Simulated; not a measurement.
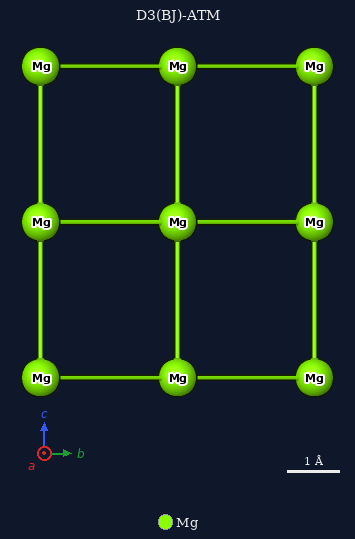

Solid Mg (set up in P6/mmm), relaxed (cell and atoms) with several dispersion corrections. The picture shows the result with D3(BJ)-ATM. A ball-and-stick model of the cell of the calculation, repeated 1 × 2 × 2 with one cell outlined, seen along the a axis.

Computed with an electronic-structure code: PBE, built-in PAW. Settings: plane-wave cutoff 420 eV; k-point mesh 10 × 10 × 9; occupations fermi-dirac; smearing width 0.05 eV; no spin polarisation; cell and atoms relaxed; force threshold 0.01 eV/Å.

```csv
dispersion correction,volume (Å³/atom),a (Å),c (Å)
D3(BJ)-ATM,24.137,3.047,3.001
D3(BJ),23.981,3.041,2.994
D4,?,?,?
none,25.470,3.096,3.068
```

Estimate the missing row from the others, and compare with the calculation.

Answer. With D4 the volume falls between D3(BJ)-ATM (24.137) and none (25.470). The calculation gives 24.645 Å³/atom (a = 3.066 Å, c = 3.027 Å). In order of volume: D3(BJ) < D3(BJ)-ATM < D4 < none; the spread is 6.2 %.

Whether another phase lies lower wasn't checked.

Cost: 4 timed runs behind this took 0.89 to 0.97 s of wall time each, on 2 threads of AMD EPYC 9R45 (Zen 5). Of these: PBE+D3(BJ) cell relaxation, 0.89 s; PBE cell relaxation, 0.92 s; PBE+D4 cell relaxation, 0.93 s. Each time covers all that its run computed. The hosts were shared, and the program was a development build.
